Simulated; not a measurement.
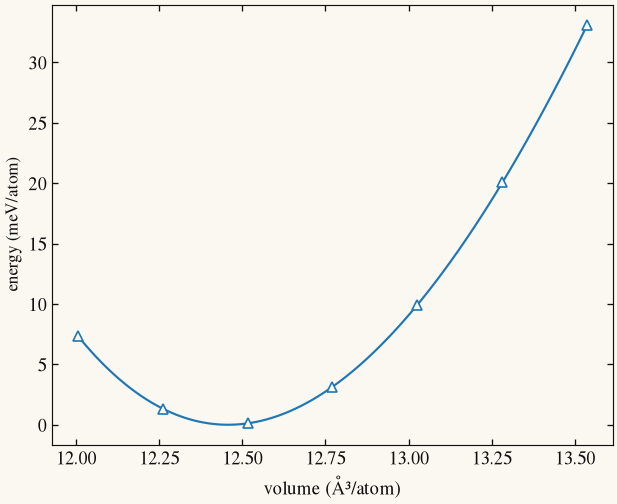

Plotted: energy against volume for ZnCu, space group Pm-3m (No. 221).

Structure:
```yaml
crystal:
  lattice:
    - [2.94500, 0.00000, 0.00000]
    - [0.00000, 2.94500, 0.00000]
    - [0.00000, 0.00000, 2.94500]
  atoms:
    - { symbol: Zn, position: [0.50000, 0.50000, 0.50000] }
    - { symbol: Cu, position: [0.00000, 0.00000, 0.00000] }
```

Method: plane-wave DFT, no spin polarisation; energies at scaled volumes of the given cell, shape and fractions fixed, counted from the fit's minimum, third-order Birch-Murnaghan fit. Level: r2SCAN.

- k mesh: 9×9×9
- occupations: Fermi–Dirac
- smearing width: 0.05 eV
- potentials: built-in PAW
- wave cutoff: 500 eV
- density cutoff: 2000 eV

This calculation gives: equilibrium volume 12.46 Å³/atom and bulk modulus 134 GPa.

Now the level changes from r2SCAN to PBE. The second calculation uses wave cutoff 420.0 eV. How do these quantities change?

The equilibrium volume rises from 12.46 to 13.05 Å³/atom (+4.7 %) and the bulk modulus falls from 134 to 114 GPa (−15 %).

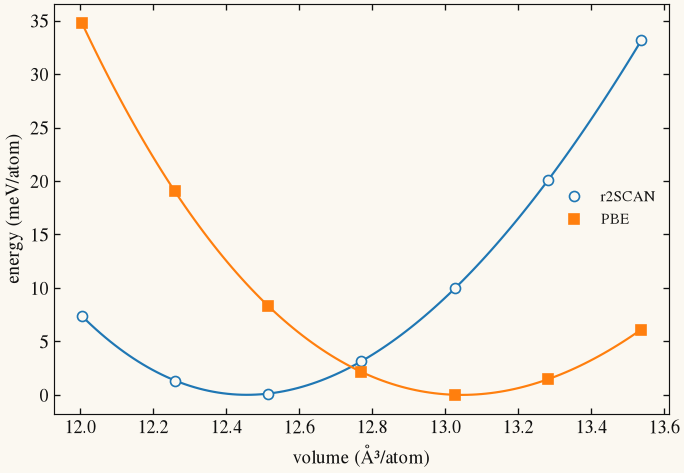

The two results together.

V0 and the bulk modulus come from third-order Birch–Murnaghan fits.

Wall times with 2 atoms in the input: PBE single point (7 runs), 1.1 to 1.4 s each; r2SCAN single point (7 runs), 3 to 3.7 s each; PBE equation of state, 8.2 s; r2SCAN equation of state, 23 s. They ran on 2 threads of Arm Neoverse N1. This isn't a like-for-like benchmark. The hosts were shared, so the times are rough. The program was a development build.
